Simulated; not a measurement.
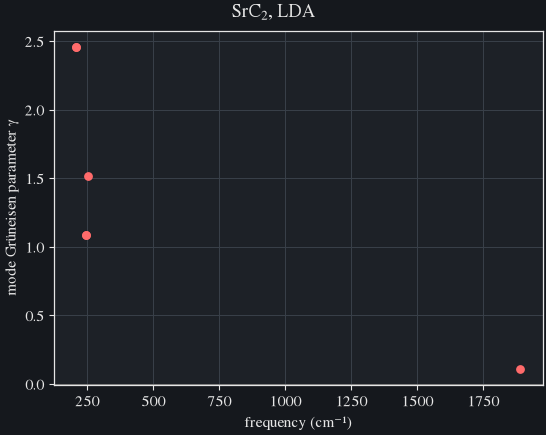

Caption: Mode Grüneisen parameters against frequency for SrC₂, space group I4/mmm (No. 139).

They run from 0.11 to 2.46; none is negative, so every mode shown stiffens under compression.

Method: mode Grüneisen parameters, minus d ln(frequency) over d ln(volume), from cells at 0.98 and 1.02 times the rest volume with shape and atoms relaxed, modes matched by rank; plane waves with PAW datasets, Γ-centred k mesh. Level: LDA, no spin polarisation.

wave cutoff 420 eV; k mesh 10×10×10; occupations fixed; phonon method linear response; q mesh 1×1×1.

Starting cell:
```yaml
crystal:
  lattice:
    - [-1.99581, 1.99581, 3.34214]
    - [1.99581, -1.99581, 3.34214]
    - [1.99581, 1.99581, -3.34214]
  atoms:
    - { symbol: Sr, position: [0.00000, 0.00000, 0.00000] }
    - { symbol: C, position: [0.40637, 0.40637, 0.00000] }
    - { symbol: C, position: [0.59363, 0.59363, 0.00000] }
```

Cost: 6 timed runs behind this took 17 s to 4.9 min of wall time each (median 1.7 min), on one thread of Arm Neoverse N1 or Intel Xeon Platinum 8488C (Sapphire Rapids). The hosts were shared, and the program was a development build.
